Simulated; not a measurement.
System: Al₂Cu (space group P4/mmm).

Calculation: plane-wave DFT, no spin polarisation; energies at scaled volumes of the given cell, shape and fractions fixed, counted from the fit's minimum, third-order Birch-Murnaghan fit. All runs: no spin polarisation.

```json
{"setting": "k mesh", "value": "7×7×9"}
{"setting": "occupations", "value": "Fermi–Dirac"}
{"setting": "smearing width", "value": "0.05 eV"}
{"setting": "potentials", "value": "built-in PAW"}
```

Settings that differ: r2SCAN: density cutoff 2000 eV, wave cutoff 500 eV; LDA: density cutoff 1680 eV, wave cutoff 420 eV.

What does the calculation give for the energy against volume, with one curve for each functional? The cases: r2SCAN; LDA.

The fitted equilibrium volumes, smallest first, are LDA 15.369, r2SCAN 15.887 Å³/atom. The fitted bulk moduli, smallest first, are r2SCAN 102.1, LDA 104.2 GPa.

r2SCAN:
```tsv
volume (Å³/atom)	energy (meV/atom)
15.27	8.31
15.59	1.81
15.92	0.02
16.24	2.42
16.57	8.55
16.89	17.99
17.22	30.34
```

LDA:
```tsv
volume (Å³/atom)	energy (meV/atom)
15.27	0.22
15.59	1.02
15.92	5.94
16.24	14.50
16.57	26.27
16.89	40.90
17.22	58.06
```

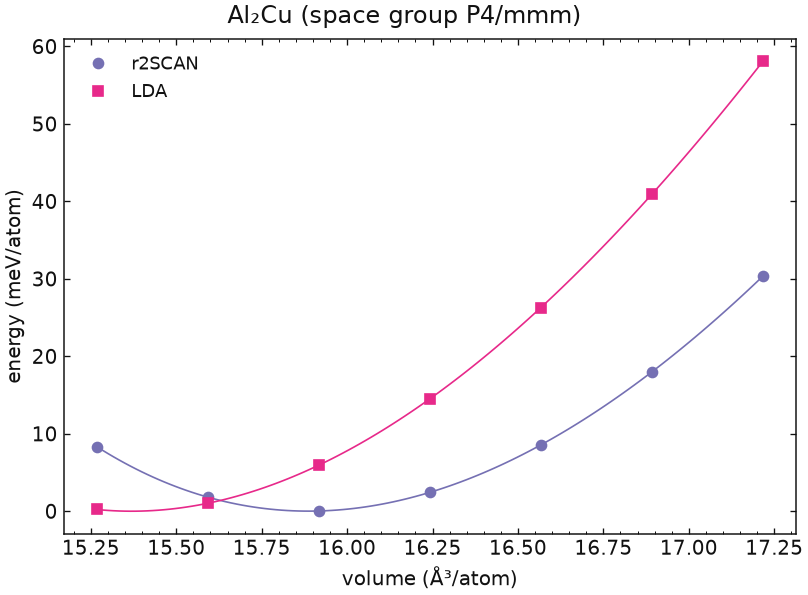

Caveats: shape and atomic fractions are frozen while scaling, which makes layered, chain and framework solids too stiff.

Wall times with 3 atoms in the input: LDA single point (7 runs), 1.3 to 1.8 s each; r2SCAN single point (7 runs), 3.4 to 4.5 s each; LDA equation of state, 10 s; r2SCAN equation of state, 27 s. They ran on 2 threads of Arm Neoverse V2. Each time covers all that its run computed. The hosts were shared, and the program was a development build.
